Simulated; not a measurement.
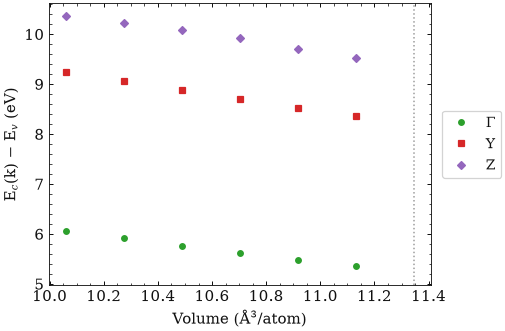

Lowest conduction level at each named k point, counted from the valence-band top at T. In reduced coordinates of the cell that was run, Y is (0, −0.5, −0.5), Z is (−0.5, 0, 0) and T is (−0.5, −0.5, −0.5). One run is left out (dotted line).

System: MgF$_{2}$, space group Amm2, 3 atoms in the primitive cell. The cell is scaled at fixed shape and fractional positions. At 10.70 Å³/atom, a = 3.24 Å, b = 3.77 Å, c = 3.77 Å, α = 44.09°, β = 90.00°, γ = 90.00°. Computed with an electronic-structure code: PBE, built-in PAW, no spin polarisation, no spin-orbit coupling, 8×10×10 k mesh, 420 eV cutoff, Fermi-Dirac smearing of 0.05 eV.

```csv
volume,Γ (eV),Y (eV),Z (eV)
10.06 Å³/atom,6.07,9.25,10.36
10.27 Å³/atom,5.91,9.06,10.22
10.49 Å³/atom,5.77,8.87,10.09
10.70 Å³/atom,5.62,8.70,9.91
10.92 Å³/atom,5.49,8.52,9.71
11.13 Å³/atom,5.36,8.36,9.52
```

Fill in the row for 11.34 Å³/atom.

Answer. Fits through the other points against the logarithm of the volume give 5.22 eV at Γ (a straight line), 8.19 eV at Y (a straight line) and 9.29 eV at Z (a parabola). The run itself gives 5.23, 8.19 and 9.33 eV, within 0.04 eV of the estimates.

What are the deformation potentials dE/d ln V?

Answer. Straight lines against ln V have slopes of −7.0 eV at Γ, −8.8 eV at Y and −8.7 eV at Z. The points bend away from straight lines by up to 0.05 eV, so these are means over the range.

Which of these conduction levels is lowest, and does that change?

Answer. The lowest is the one at Γ, over the whole range, so among these points the gap stays indirect.

LDA, GGA and most meta-GGA functionals understate gaps. The usual form of MgF2 is rutile.

Timing: 7 timed runs behind this (PBE single point; inputs of 3 atoms) took 3.4 to 5 s of wall time each (median 3.9 s), on 2 threads of Arm Neoverse V1. Launch command: `dft run input.yaml --threads 2 --pin off --max-ram 5120MiB --backend cpu --events-out ev --progress --plain --runs-dir out`. The hosts were shared, and the program was a development build.
